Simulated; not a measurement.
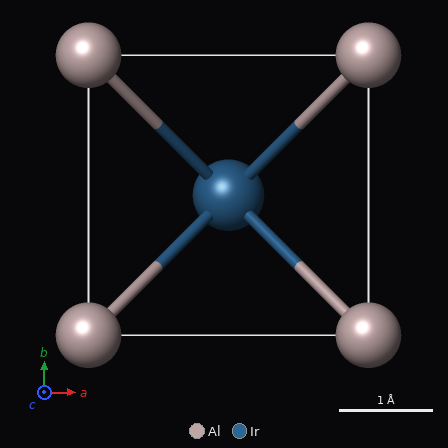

The figure gives a ball-and-stick picture of the atoms, viewed along the c axis. Thin lines show the conventional unit cell, with boundary atoms drawn in all their periodic places.

Cell constants: a = 3.016 Å, b = 3.016 Å, c = 3.016 Å, α = 90.00°, β = 90.00°, γ = 90.00°.

Contacts drawn as bonds: Al–Ir up to 2.93 Å (cut-off distances).

The composition is AlIr.

> What lies around Ir?

Each Ir has eight Al in a cubic arrangement at about 2.6 Å. Some metal-metal contacts may not be counted.

> Does the bonding give isolated units, chains, sheets or a framework?

The bonds build a three-dimensional framework.

Provenance: a structure listed in the Materials Project, with elements exchanged, so it need not be a known form of the compound. It is drawn as it came out of a relaxation with DFT PBE, scalar-relativistic, plane waves, PAW.

Timing: the PBE cell relaxation behind this (2 atoms in its input) took 7.6 s of wall time on one thread (processor not recorded). The program was a development build.
